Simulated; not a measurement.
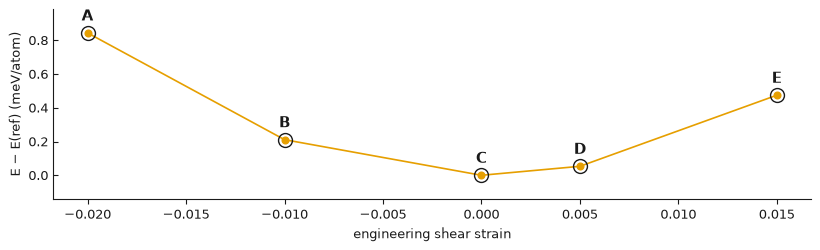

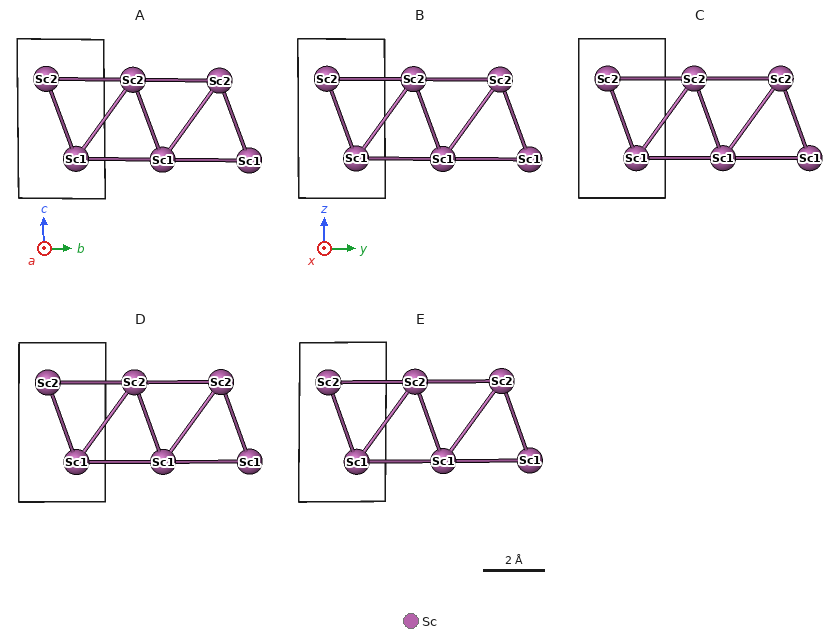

A crystal of Sc (P6_3/mmc): the cell is strained in shear in the yz plane, with the atoms kept at their fractional coordinates. x, y and z are the Cartesian axes of the input. The lettered frames are marked on the plot. A ball-and-stick model of the cell of the calculation, repeated 3 × 3 × 1 with one cell outlined, seen along the a axis.

All numbers below come from DFT PBE, scalar-relativistic, plane waves, PAW. Settings: plane-wave cutoff 420 eV; k-point mesh 18 × 18 × 10; occupations gaussian; smearing width 0.15 eV; no spin polarisation. Energies (free energies at the smearing named) are counted from the cell as listed in its source, which wasn't relaxed.

**What does the scan show?**

Of the computed points the lowest is at the strain 0.00, 0.00 meV/atom. At the ends of the scan the energy is 0.84 meV/atom (−0.02) and 0.47 meV/atom (0.015). The unrelaxed reference is under a pressure of −0.6 GPa. The distortion takes the space group from P6_3/mmc to C2/m. At the strain −0.02 the cell of the drawing goes α 90.0° → 91.0°.

Timing: 5 of the runs behind this (PBE single point; inputs of 2 atoms) took 10 to 33 s of wall time each (median 33 s), on one thread of Arm Neoverse V1 (where recorded). Launch command of the longest: `dft run input.yaml --threads 1 --pin off --max-ram 1228MiB --backend cpu --events-out ev --progress --plain --runs-dir out`. Some hosts were shared, and the program was a development build.
